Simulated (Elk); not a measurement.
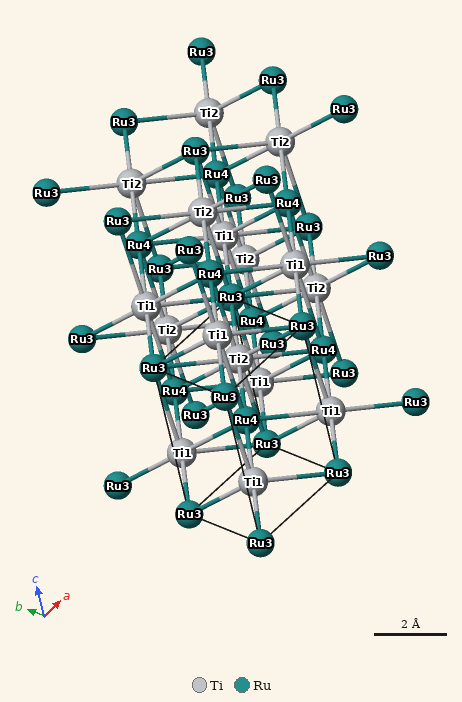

*The structure (ball-and-stick view of the cell of the calculation, repeated 2 × 2 × 2, seen slightly off an axis; atoms are numbered from 1 in the order of the input).*

# TiRu: single-point calculation

TiRu (4 atoms in the cell), computed with DFT, PBE, all-electron APW+lo, core hole, Dirac cores, scalar-relativistic bands, no spin polarisation (Elk 11.2.3 (patched build)).

The structure derives from an entry of the Crystallography Open Database. It belongs to a series of runs on one base structure; here: hole of 1 electron in 3p3/2 of atom 3 (Ru).

**Standard output**
```
┌─────────────────────────────────┐
│ Elk code version 11.2.3 started │
└─────────────────────────────────┘

Info(readinput): the functional depends on the density's gradient
 twice the muffin-tin radial points are taken where nrmtscf is not given

┌──────────────────┐
│ Current task : 0 │
└──────────────────┘

┌──────────────────┐
│ Elk code stopped │
└──────────────────┘
```

**INFO.OUT (set-up, first and last loops)**
```
┌─────────────────────────┐
│ Elk code version 11.2.3 │
└─────────────────────────┘

All units are atomic (Hartree, Bohr, etc.)

┌─────────────────────────────────────────────────┐
│ Ground-state run starting from atomic densities │
└─────────────────────────────────────────────────┘

Lattice vectors :
   0.000000000       5.795790024       5.795790024
   5.795790024       0.000000000       5.795790024
   5.795790024       5.795790024       0.000000000

Reciprocal lattice vectors :
 -0.5420473551      0.5420473551      0.5420473551
  0.5420473551     -0.5420473551      0.5420473551
  0.5420473551      0.5420473551     -0.5420473551

Unit cell volume      :    389.3748751
Brillouin zone volume :   0.6370473014

Muffin-tin inner radius fraction :   0.1000000000E-01

Nuclei treated as point charges

Species : 1 (Ti)
 parameters loaded from : Ti.in
 name : titanium
 nuclear charge    :   -22.00000000
 electronic charge :    22.00000000
 atomic mass :    87256.20317
 muffin-tin radius :    2.280000000
 number of radial points in muffin-tin :    749
 inner part over the whole radius :   0.9318598928E-02
 number on inner part of muffin-tin    :    529
 approximate nuclear radius :   0.6805665174E-04
 number of mesh points to nuclear radius :    259
 atomic positions (lattice), magnetic fields (Cartesian) :
  1 :   0.25000000  0.25000000  0.25000000    0.00000000  0.00000000  0.00000000
  2 :  -0.25000000 -0.25000000 -0.25000000    0.00000000  0.00000000  0.00000000

Species : 2 (Ru_h1)
 parameters loaded from : Ru_h1.in
 name : ruthenium
 nuclear charge    :   -44.00000000
 electronic charge :    44.00000000
 atomic mass :    184239.3393
 muffin-tin radius :    2.470000000
 number of radial points in muffin-tin :    897
 inner part over the whole radius :   0.9428288051E-02
 number on inner part of muffin-tin    :    641
 approximate nuclear radius :   0.8462081736E-04
 number of mesh points to nuclear radius :    333
 atomic positions (lattice), magnetic fields (Cartesian) :
  1 :   0.00000000  0.00000000  0.00000000    0.00000000  0.00000000  0.00000000

Species : 3 (Ru)
 parameters loaded from : Ru.in
 name : ruthenium
 nuclear charge    :   -44.00000000
 electronic charge :    44.00000000
 atomic mass :    184239.3393
 muffin-tin radius :    2.470000000
 number of radial points in muffin-tin :    897
 inner part over the whole radius :   0.9428288051E-02
 number on inner part of muffin-tin    :    641
 approximate nuclear radius :   0.8462081736E-04
 number of mesh points to nuclear radius :    333
 atomic positions (lattice), magnetic fields (Cartesian) :
  1 :   0.50000000  0.50000000  0.50000000    0.00000000  0.00000000  0.00000000

Total number of atoms per unit cell :    4
Total muffin-tin volume :    225.5376593
 ratio of muffin-tin to unit cell volume :   0.5792301294

Spin treatment :
 spin-unpolarised

Number of Bravais lattice symmetries :   48
Number of crystal symmetries         :   48
Crystal has inversion symmetry
Real symmetric eigensolver will be used

k-point grid :      7     7     7
k-point offset :    0.000000000       0.000000000       0.000000000
k-point set is reduced with full crystal symmetry group
Total number of k-points :       20

Muffin-tin radius times maximum |G+k| :    7.000000000
 using average radius
Maximum |G+k| for APW functions       :    2.947368421
Maximum (1/2)|G+k|²                   :    4.343490305
Maximum |G| for potential and density :    12.00000000
Constant for pseudocharge density :    7
 order of it for each species :   14  14  14
 order of it for pair densities of each species (exact exchange by exxq0 0: 14) :    9  11  11
Radial integration step length :    4

G-vector grid sizes :     32    32    32
Number of G-vectors :    11311

Maximum angular momentum used for
 APW functions            :    8
 outer part of muffin-tin :    6
 inner part of muffin-tin :    3

Total nuclear charge    :   -132.0000000
Total core charge       :    75.00000000
Total valence charge    :    57.00000000
Total excess charge     :    0.000000000
Total electronic charge :    132.0000000

Effective Wigner radius, rₛ :   0.8896826638

Number of empty states         :     20
Total number of valence states :     49
Total number of core states    :     76

Third-order local-orbitals added for an l without core states : T
Total number of local-orbitals :     72

Exchange-correlation functional :     20     0     0
 Perdew-Burke-Ernzerhof, Phys. Rev. Lett. 77, 3865 (1996)
 gradient requirement :    1
 generalised gradient approximation (GGA)

Smearing type :    3
 Fermi-Dirac
Smearing width :   0.3000000000E-02
Effective electronic temperature (K) :    947.3250744

Mixing type :    3
 Broyden mixing, J. Phys. A: Math. Gen. 17, L317 (1984)

Kohn-Sham potential initialised from atomic data

┌──────────────────────────────┐
│ Self-consistent loop started │
└──────────────────────────────┘

┌─────────────────┐
│ Loop number : 1 │
└─────────────────┘

Energies :
 Fermi                       :     0.30637979046132
 sum of occupied eigenvalues :     -6410.0356534146
 electron kinetic            :      11121.087962698
 core electron kinetic       :      10722.488754851
 Coulomb                     :     -21527.103428532
 Coulomb potential           :     -17099.540924115
 nuclear-nuclear             :     -1452.5729716305
 electron-nuclear            :     -23096.369001738
 Hartree                     :      3021.8385448367
 Madelung                    :     -12977.332966474
 xc potential                :     -431.58269199789
 exchange                    :     -343.12312109704
 correlation                 :     -6.6077995521021
 electron entropic           :    -0.29198256046695E-02
 total energy                :     -10755.749306309

Charges :
 core                        :    75.00000000
 valence                     :    57.00000000
 interstitial                :    7.048580799
 muffin-tins (core leakage)
  species : 1 (Ti)
   atom 1                    :    20.43363973     ( -0.7458496576E-06)
   atom 2                    :    20.43363973     ( -0.7458496576E-06)
  species : 2 (Ru_h1)
   atom 1                    :    42.09060430     ( -0.1032459739E-05)
  species : 3 (Ru)
   atom 1                    :    41.99353544     ( -0.1015435792E-05)
 total in muffin-tins        :    124.9514192
 total calculated charge     :    131.9993312
 total charge                :    132.0000000
 error                       :   0.6688122454E-03

┌─────────────────┐
│ Loop number : 2 │
└─────────────────┘

Energies :
 Fermi                       :     0.30699578100108
 sum of occupied eigenvalues :     -6410.2356461689
 electron kinetic            :      11121.660632325
 core electron kinetic       :      10722.429317475
 Coulomb                     :     -21527.826114093
 Coulomb potential           :     -17098.668110833
 nuclear-nuclear             :     -1452.5729716305
 electron-nuclear            :     -23098.727740311
 Hartree                     :      3023.4745978487
 Madelung                    :     -12978.492058676
 xc potential                :     -433.22816766119
 exchange                    :     -343.16974459311
 correlation                 :     -6.6077578253440
 electron entropic           :    -0.29565407836467E-02
 total energy                :     -10755.945940727

Charges :
 core                        :    75.00000000
 valence                     :    57.00000000
 interstitial                :    7.016003143
 muffin-tins (core leakage)
  species : 1 (Ti)
   atom 1                    :    20.39699762     ( -0.7458490305E-06)
   atom 2                    :    20.39699762     ( -0.7458490305E-06)
  species : 2 (Ru_h1)
   atom 1                    :    42.15048129     ( -0.1032658179E-05)
  species : 3 (Ru)
   atom 1                    :    42.03952033     ( -0.1015802173E-05)
 total in muffin-tins        :    124.9839969
 total calculated charge     :    131.9993338
 total charge                :    132.0000000
 error                       :   0.6662353904E-03

RMS change in Kohn-Sham potential (target) :   0.3156805685     (  0.1000000000E-05)
Absolute change in total energy (target)   :   0.1966344184     (  0.1000000000E-04)

[... loops left out ...]

┌──────────────────┐
│ Loop number : 17 │
└──────────────────┘

Energies :
 Fermi                       :     0.40499258914134
 sum of occupied eigenvalues :     -6401.7624340831
 electron kinetic            :      11137.782849084
 core electron kinetic       :      10721.789513169
 Coulomb                     :     -21541.884736889
 Coulomb potential           :     -17082.621403418
 nuclear-nuclear             :     -1452.5729716305
 electron-nuclear            :     -23143.835195536
 Hartree                     :      3054.5234302774
 Madelung                    :     -13000.574035180
 xc potential                :     -456.92387974947
 exchange                    :     -344.34368074823
 correlation                 :     -6.6020541688786
 electron entropic           :    -0.28391885461454E-02
 total energy                :     -10755.050461910

Charges :
 core                        :    75.00000000
 valence                     :    57.00000000
 interstitial                :    6.138854749
 muffin-tins (core leakage)
  species : 1 (Ti)
   atom 1                    :    20.15856453     ( -0.7459216906E-06)
   atom 2                    :    20.15856453     ( -0.7459216906E-06)
  species : 2 (Ru_h1)
   atom 1                    :    42.84600270     ( -0.1036106877E-05)
  species : 3 (Ru)
   atom 1                    :    42.69801348     ( -0.1023362557E-05)
 total in muffin-tins        :    125.8611453
 total calculated charge     :    131.9992565
 total charge                :    132.0000000
 error                       :   0.7435385944E-03

RMS change in Kohn-Sham potential (target) :   0.8979916315E-06 (  0.1000000000E-05)
Absolute change in total energy (target)   :   0.4655999874E-05 (  0.1000000000E-04)

Convergence targets achieved

┌──────────────────┐
│ Loop number : 18 │
└──────────────────┘

Energies :
 Fermi                       :     0.40499264855895
 sum of occupied eigenvalues :     -6401.7624369057
 electron kinetic            :      11137.782856189
 core electron kinetic       :      10721.789509360
 Coulomb                     :     -21541.884744842
 Coulomb potential           :     -17082.621390103
 nuclear-nuclear             :     -1452.5729716305
 electron-nuclear            :     -23143.835225840
 Hartree                     :      3054.5234526287
 Madelung                    :     -13000.574049790
 xc potential                :     -456.92390299217
 exchange                    :     -344.34368113142
 correlation                 :     -6.6020541457627
 electron entropic           :    -0.28391893122293E-02
 total energy                :     -10755.050463119

Charges :
 core                        :    75.00000000
 valence                     :    57.00000000
 interstitial                :    6.138854029
 muffin-tins (core leakage)
  species : 1 (Ti)
   atom 1                    :    20.15856376     ( -0.7459218985E-06)
   atom 2                    :    20.15856376     ( -0.7459218985E-06)
  species : 2 (Ru_h1)
   atom 1                    :    42.84600150     ( -0.1036106021E-05)
  species : 3 (Ru)
   atom 1                    :    42.69801695     ( -0.1023363058E-05)
 total in muffin-tins        :    125.8611460
 total calculated charge     :    131.9992565
 total charge                :    132.0000000
 error                       :   0.7435432587E-03

┌──────────────────────────────┐
│ Self-consistent loop stopped │
└──────────────────────────────┘

Wrote STATE.OUT
```

**File EVALCORE.OUT**
```
Species :    1 (Ti), atom :    1
 n =  1, l =  0, k =  1 :   -178.3005980
 n =  2, l =  0, k =  1 :   -19.14042903
 n =  2, l =  1, k =  1 :   -15.87511262
 n =  2, l =  1, k =  2 :   -15.66304128

Species :    1 (Ti), atom :    2
 n =  1, l =  0, k =  1 :   -178.3005980
 n =  2, l =  0, k =  1 :   -19.14042903
 n =  2, l =  1, k =  1 :   -15.87511262
 n =  2, l =  1, k =  2 :   -15.66304128

Species :    2 (Ru_h1), atom :    1
 n =  1, l =  0, k =  1 :   -806.5010941
 n =  2, l =  0, k =  1 :   -116.3021030
 n =  2, l =  1, k =  1 :   -107.5347952
 n =  2, l =  1, k =  2 :   -102.7150824
 n =  3, l =  0, k =  1 :   -20.56533676
 n =  3, l =  1, k =  1 :   -17.16180240
 n =  3, l =  1, k =  2 :   -16.32982670
 n =  3, l =  2, k =  2 :   -10.31726539
 n =  3, l =  2, k =  3 :   -10.15373900

Species :    3 (Ru), atom :    1
 n =  1, l =  0, k =  1 :   -805.2576666
 n =  2, l =  0, k =  1 :   -115.3120663
 n =  2, l =  1, k =  1 :   -106.5079451
 n =  2, l =  1, k =  2 :   -101.6964612
 n =  3, l =  0, k =  1 :   -19.87628665
 n =  3, l =  1, k =  1 :   -16.46134354
 n =  3, l =  1, k =  2 :   -15.64483312
 n =  3, l =  2, k =  2 :   -9.602816675
 n =  3, l =  2, k =  3 :   -9.443710334
```

**File LINENGY.OUT**
```
Species : 1 (Ti), atom : 1
 APW functions :
  l = 0, energy derivative = 0 :   0.1500000000
  l = 1, energy derivative = 0 :   0.1500000000
  l = 2, energy derivative = 0 :   0.1500000000
  l = 3, energy derivative = 0 :   0.1500000000
  l = 4, energy derivative = 0 :   0.1500000000
  l = 5, energy derivative = 0 :   0.1500000000
  l = 6, energy derivative = 0 :   0.1500000000
  l = 7, energy derivative = 0 :   0.1500000000
  l = 8, energy derivative = 0 :   0.1500000000
 local-orbital functions :
  l.o. = 1, l = 0, energy derivative = 0 :   0.1500000000
  l.o. = 1, l = 0, energy derivative = 1 :   0.1500000000
  l.o. = 2, l = 1, energy derivative = 0 :   0.1500000000
  l.o. = 2, l = 1, energy derivative = 1 :   0.1500000000
  l.o. = 3, l = 2, energy derivative = 0 :   0.1500000000
  l.o. = 3, l = 2, energy derivative = 1 :   0.1500000000
  l.o. = 4, l = 0, energy derivative = 0 :   0.1500000000
  l.o. = 4, l = 0, energy derivative = 0 :   -1.706312548
  l.o. = 5, l = 1, energy derivative = 0 :   0.1500000000
  l.o. = 5, l = 1, energy derivative = 0 :  -0.8282104667
  l.o. = 6, l = 2, energy derivative = 0 :   0.1500000000
  l.o. = 6, l = 2, energy derivative = 1 :   0.1500000000
  l.o. = 6, l = 2, energy derivative = 2 :   0.1500000000

Species : 1 (Ti), atom : 2
 APW functions :
  l = 0, energy derivative = 0 :   0.1500000000
  l = 1, energy derivative = 0 :   0.1500000000
  l = 2, energy derivative = 0 :   0.1500000000
  l = 3, energy derivative = 0 :   0.1500000000
  l = 4, energy derivative = 0 :   0.1500000000
  l = 5, energy derivative = 0 :   0.1500000000
  l = 6, energy derivative = 0 :   0.1500000000
  l = 7, energy derivative = 0 :   0.1500000000
  l = 8, energy derivative = 0 :   0.1500000000
 local-orbital functions :
  l.o. = 1, l = 0, energy derivative = 0 :   0.1500000000
  l.o. = 1, l = 0, energy derivative = 1 :   0.1500000000
  l.o. = 2, l = 1, energy derivative = 0 :   0.1500000000
  l.o. = 2, l = 1, energy derivative = 1 :   0.1500000000
  l.o. = 3, l = 2, energy derivative = 0 :   0.1500000000
  l.o. = 3, l = 2, energy derivative = 1 :   0.1500000000
  l.o. = 4, l = 0, energy derivative = 0 :   0.1500000000
  l.o. = 4, l = 0, energy derivative = 0 :   -1.706312548
  l.o. = 5, l = 1, energy derivative = 0 :   0.1500000000
  l.o. = 5, l = 1, energy derivative = 0 :  -0.8282104667
  l.o. = 6, l = 2, energy derivative = 0 :   0.1500000000
  l.o. = 6, l = 2, energy derivative = 1 :   0.1500000000
  l.o. = 6, l = 2, energy derivative = 2 :   0.1500000000

Species : 2 (Ru_h1), atom : 1
 APW functions :
  l = 0, energy derivative = 0 :   0.1500000000
  l = 1, energy derivative = 0 :   0.1500000000
  l = 2, energy derivative = 0 :   0.1500000000
  l = 3, energy derivative = 0 :   0.1500000000
  l = 4, energy derivative = 0 :   0.1500000000
  l = 5, energy derivative = 0 :   0.1500000000
  l = 6, energy derivative = 0 :   0.1500000000
  l = 7, energy derivative = 0 :   0.1500000000
  l = 8, energy derivative = 0 :   0.1500000000
 local-orbital functions :
  l.o. = 1, l = 0, energy derivative = 0 :   0.1500000000
  l.o. = 1, l = 0, energy derivative = 1 :   0.1500000000
  l.o. = 2, l = 1, energy derivative = 0 :   0.1500000000
  l.o. = 2, l = 1, energy derivative = 1 :   0.1500000000
  l.o. = 3, l = 2, energy derivative = 0 :   0.1500000000
  l.o. = 3, l = 2, energy derivative = 1 :   0.1500000000
  l.o. = 4, l = 0, energy derivative = 0 :   0.1500000000
  l.o. = 4, l = 0, energy derivative = 0 :   -2.401854706
  l.o. = 5, l = 1, energy derivative = 0 :   0.1500000000
  l.o. = 5, l = 1, energy derivative = 0 :   -1.269371503
  l.o. = 6, l = 2, energy derivative = 0 :   0.1500000000
  l.o. = 6, l = 2, energy derivative = 0 :   0.3597235306

Species : 3 (Ru), atom : 1
 APW functions :
  l = 0, energy derivative = 0 :   0.1500000000
  l = 1, energy derivative = 0 :   0.1500000000
  l = 2, energy derivative = 0 :   0.1500000000
  l = 3, energy derivative = 0 :   0.1500000000
  l = 4, energy derivative = 0 :   0.1500000000
  l = 5, energy derivative = 0 :   0.1500000000
  l = 6, energy derivative = 0 :   0.1500000000
  l = 7, energy derivative = 0 :   0.1500000000
  l = 8, energy derivative = 0 :   0.1500000000
 local-orbital functions :
  l.o. = 1, l = 0, energy derivative = 0 :   0.1500000000
  l.o. = 1, l = 0, energy derivative = 1 :   0.1500000000
  l.o. = 2, l = 1, energy derivative = 0 :   0.1500000000
  l.o. = 2, l = 1, energy derivative = 1 :   0.1500000000
  l.o. = 3, l = 2, energy derivative = 0 :   0.1500000000
  l.o. = 3, l = 2, energy derivative = 1 :   0.1500000000
  l.o. = 4, l = 0, energy derivative = 0 :   0.1500000000
  l.o. = 4, l = 0, energy derivative = 0 :   -2.274117737
  l.o. = 5, l = 1, energy derivative = 0 :   0.1500000000
  l.o. = 5, l = 1, energy derivative = 0 :   -1.170690267
  l.o. = 6, l = 2, energy derivative = 0 :   0.1500000000
  l.o. = 6, l = 2, energy derivative = 0 :   0.4088005768
```

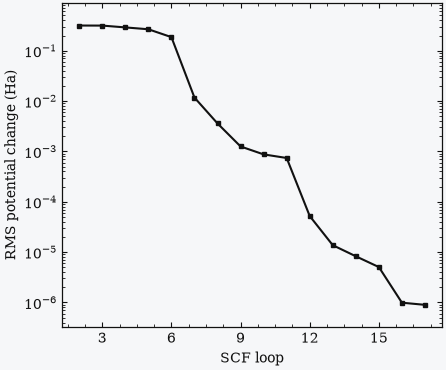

*Convergence of the self-consistent field: RMS potential change against the SCF loop.*

The residual falls at every step.

The run was set up as follows.

**Input file (elk.in)**
```
tasks
  0

xctype
  20

rgkmax
  7.0

gmaxvr
  12.0

lmaxapw
  8

lmaxo
  6

lmaxi
  3

nrmtscf
  1.5

nempty
  5

epspot
  1e-06

epsengy
  1e-05

maxscl
  120

lradstp
  4

swidth
  0.003

sppath
  './'

avec
  0.00000000000 5.79579002423 5.79579002423
  5.79579002423 0.00000000000 5.79579002423
  5.79579002423 5.79579002423 0.00000000000

atoms
  3
  'Ti.in'
  2
  0.250000000000 0.250000000000 0.250000000000   0.000 0.000 0.000
  0.750000000000 0.750000000000 0.750000000000   0.000 0.000 0.000
  'Ru_h1.in'
  1
  0.000000000000 0.000000000000 0.000000000000   0.000 0.000 0.000
  'Ru.in'
  1
  0.500000000000 0.500000000000 0.500000000000   0.000 0.000 0.000

ngridk
  7 7 7
```

Run as:
```bash
OMP_NUM_THREADS=1 elk
```

**Summary**

| quantity | value |
| --- | --- |
| outcome | converged |
| space group (tolerance 0.01 Å) | Pm-3m (221) |
| total energy | −10755.050463 hartree |
| Fermi energy | 0.404993 hartree |
| hardware | 1 thread of Arm Neoverse V1, 24 GiB of memory available, shared host |
| wall time | 19 s |
| peak memory | 0.07 GiB |
